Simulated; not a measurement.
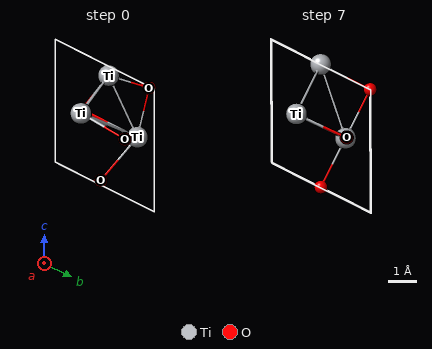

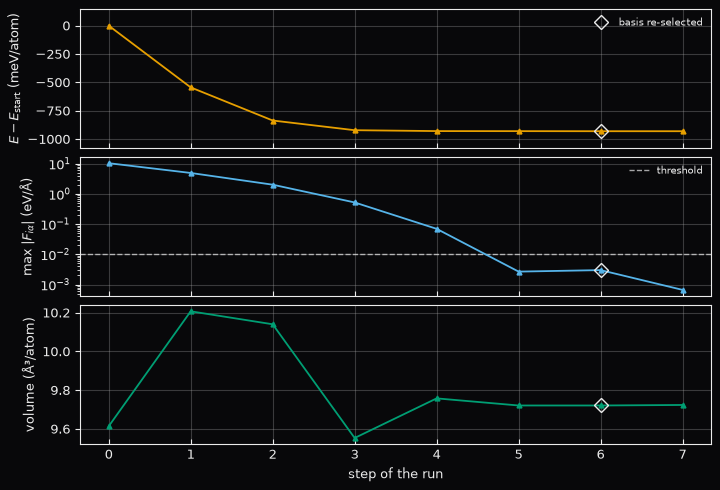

First and last geometry of a relaxation of solid Ti₃O₄ (set up in P1), with the history of the run. A ball-and-stick model of the cell of the calculation, reduced to other axes, seen along the a axis. Lengths and directions refer to the drawn axes.

Case: all atoms moved at random, sigma 0.25 Å for each component, cell strained at random, sigma 0.01; relaxed back.

Method: DFT PBEsol, scalar-relativistic, plane waves, PAW.

The input:
```yaml
crystal:
  lattice:
    - [-2.0256538827, 2.0281043962, 4.0755840219]
    - [2.0170445382, -1.9678694754, 4.0407265869]
    - [2.0790665004, 2.0212820932, -4.0450856961]
  atoms:
    - { symbol: Ti, position: [0.2403896847, 0.7099472185, 0.411861554] }
    - { symbol: Ti, position: [0.5378759635, 0.3853244109, 0.000222499] }
    - { symbol: Ti, position: [0.6448285903, 0.2437847439, 0.3873343723] }
    - { symbol: O, position: [0.1007061708, 0.5786237693, 0.6417083129] }
    - { symbol: O, position: [0.1536749971, 0.2722983783, -0.1140909256] }
    - { symbol: O, position: [0.5405024045, 0.0403055487, 0.5925804091] }
    - { symbol: O, position: [0.7820221892, 0.7697159304, 0.0803837782] }
basis:
  ecutwfc: 420
kpoints:
  mp_grid: { grid: [12, 12, 12] }
hamiltonian:
  xc: pbesol
scf:
  occupations: { method: gaussian, width: 0.15 }
output:
  forces: true
  stress: true
  eigenvalues: true
relax:
  adjacent_minimum: "off"
  f_tol: 0.01
  max_steps: 80
  cell: { stress_tol: 0.1 }
```

Run as
```bash
dft run input.yaml --threads 2 --pin off --max-ram 5120MiB --backend cpu --events-out ev --progress --plain --runs-dir out
```

> Read the history and describe the run.

The run was cut off at its time limit before the program reported convergence, but its last step already meets the force threshold: the largest component is 0.00067 eV/Å against 0.01 eV/Å. The pressure is within 0.01 GPa of its target. The largest move relative to the cell is that of Ti2, 0.54 Å along [−1 −1 2]. Largest moves by element: Ti 0.54 Å, O 0.53 Å. The volume changes by +1.1 %, with a 4.050 → 4.100 Å (+1.2 %), b 4.096 → 4.100 Å (+0.1 %), c 4.926 → 4.980 Å (+1.1 %), α 113.8° → 114.3°, β 112.8° → 114.3°, γ 91.5° → 90.0°. Some distances before and after: Ti2–Ti3 2.150 → 2.881 Å, Ti1–Ti2 3.473 → 2.881 Å, Ti2–O6 2.562 → 2.050 Å, Ti2–Ti3 (another image) 3.366 → 2.881 Å. New near contacts form, among them: Ti2–O6 (2.56 → 2.05 Å). Among the angles between lasting bonds that change: Ti2–O4–Ti2 140.6° → 180.0°, Ti1–O4–Ti3 142.4° → 180.0°, Ti2–O4–Ti3 56.6° → 90.0°. The space group (tolerance 0.01 Å) goes from P1 (No. 1) to I4/mmm (No. 139). After 6 accepted moves (7 points after the start) the energy has fallen by 930 meV per atom. Largest force component: 10 eV/Å at the start, 0.00067 eV/Å at the end. Pressure: 40.97 GPa at the start and 0.00 GPa at the end. The SCF was repeated once at an unchanged geometry on a basis and grid sized afresh for the cell, which shifted the energy by 0.7 meV per atom at most. The run took 21 min on 2 threads of Arm Neoverse V1, with other jobs on the host, peak memory 1.7 GiB.
